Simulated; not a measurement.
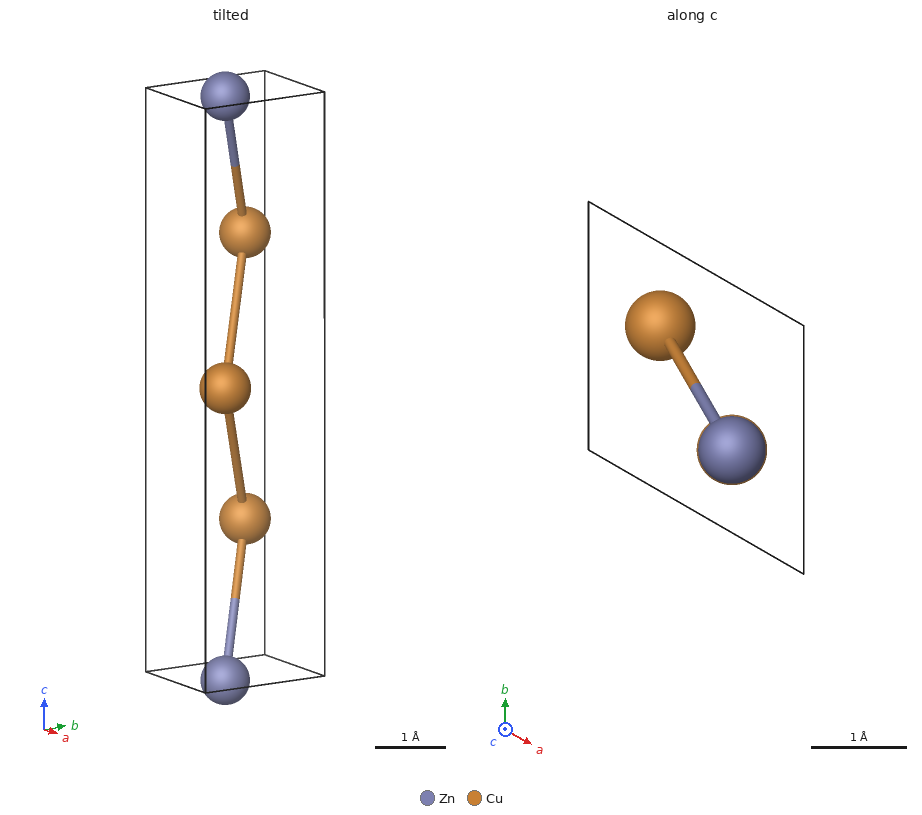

Structure drawing (ball-and-stick), viewed slightly off an axis and along the c axis. The lines enclose the conventional unit cell; boundary atoms appear with their images. Cell: a = 2.61 Å, b = 2.61 Å, c = 8.45 Å, α = 90.00°, β = 90.00°, γ = 120.00°.

The structure was taken from a structure listed in the Materials Project. Earlier steps of the study may have refined or changed the cell and positions. A calculation with the program used it as input.

Q: Caption:

A: It has the composition ZnCu₃. The atoms follow space group P-6m2 (No. 187); the Bravais lattice is primitive hexagonal. The cell comprises 1 formula unit: 1 Zn, 3 Cu. The Zn atoms are each bonded to six Zn and six Cu in an anticuboctahedral arrangement (about 2.6 Å to Zn, 2.6 Å to Cu). Cu takes two kinds of site: 1f with twelve Cu in an anticuboctahedral arrangement at about 2.6 Å; 2h with nine Cu and three Zn in an anticuboctahedral arrangement (about 2.6 Å to Cu, 2.6 Å to Zn). The bonds build a three-dimensional framework.

Calculation details: DFT r2SCAN, scalar-relativistic, plane waves, PAW; a cutoff energy of 500 eV, k-point mesh 18×18×6, Gaussian smearing of 0.1 eV, no spin polarisation.

Q: Predict the gap.

A: No gap: in this calculation bands cross the Fermi level.

Q: List the Bader charges.

A: Zn +0.11 e; Cu -0.05 to -0.01 e.

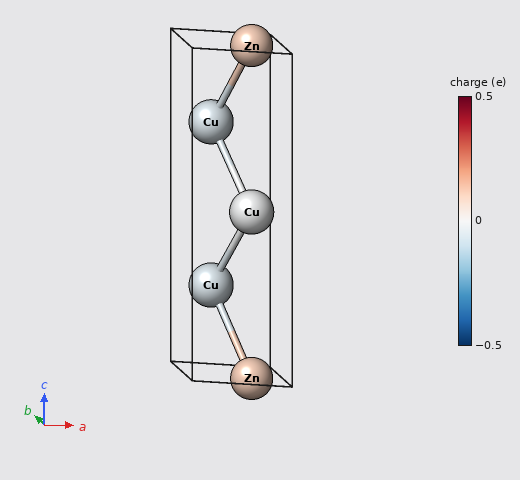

The atoms coloured by those charges. The run's cell of 4 atoms is drawn.

Q: Does the calculation find this structure at rest?

A: No. The largest force is 0.03 eV/Å, on Cu. The pressure is -5.9 GPa, so the cell would contract.

The r2SCAN single point behind this (4 atoms in its input) needed 3.6 min of wall time on one thread of Arm Neoverse V2. Command: `dft run input.yaml --threads 1 --pin off --max-ram 2560MiB --backend cpu --events-out ev --progress --plain --runs-dir out`. The host was shared with other jobs. The program was a development build.
